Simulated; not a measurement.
System: substitution (removed Ga, added Cu) in Al₃GaN₄.

Structure:
```xyz
8
Lattice="4.4386 0.0000 0.0000 0.0000 4.4386 0.0000 0.0000 0.0000 4.4386" Properties=species:S:1:pos:R:3 pbc="T T T"
Al    2.2193    2.2193    0.0000
Al    2.2193    0.0000    2.2193
Al    0.0000    2.2193    2.2193
Ga    0.0000    0.0000    0.0000
N     3.3028    3.3028    1.1358
N     3.3028    1.1358    3.3028
N     1.1358    3.3028    3.3028
N     1.1358    1.1358    1.1358
```

Computed with an electronic-structure code: charge states of a point defect in a periodic supercell, each relaxed, energies over the elements' standard states with the Fermi level at the host's valence band top, point-charge and potential alignment terms added, no band filling term, levels over that top; plane waves with PAW datasets; energies extrapolated to zero smearing. Level: PBE, allowed.

host atoms in supercell 32; wave cutoff 420 eV; k mesh 2×2×2; occupations Gaussian; smearing width 0.01 eV; k shift (0.5, 0.5, 0.5) (mesh steps); start displacement 0 Å; defect kind substitution; removed element Ga; added element Cu; defect place (0, 0, 0) (fraction of the host cell vector); host gap 3.3 eV; static dielectric xx yy zz (9.12, 9.12, 9.12).

Describe the result: the formation energy of each charge state against the Fermi level.

The stable charge changes at 0.25 eV (+1/0) and 1.29 eV (0/−1) above the valence band top. Of the charges run, the lowest is +1 at the valence band top, −1 at mid-gap and −1 at the conduction band bottom, 3.30 eV higher. With the Fermi level at mid-gap the formation energy is 3.8 eV against the elements' standard states.

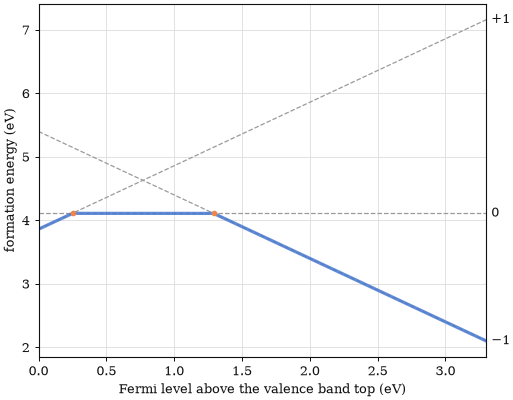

The thick line follows the lowest charge state; the axis spans the host's computed gap.

Keep in mind: a crossing between the sampled k points may be missed; charged cell in a neutralising background; coarse k mesh; narrow smearing for a metal; potential alignment in doubt; small supercell; symmetry that the supercell leaves at the site kept.

Wall times with 32 atoms in the input: PBE single point, 4.7 s on 4 threads of Arm Neoverse V1; PBE relaxation (3 runs), 38 to 40 s each on 4 threads of Intel Xeon Platinum 8488C (Sapphire Rapids). Launch command: `dft run input.yaml --threads 4 --pin off --max-ram 10240MiB --backend cpu --events-out ev --progress --plain --runs-dir out`. This isn't a like-for-like benchmark. The machines were shared, and the program was a development build.
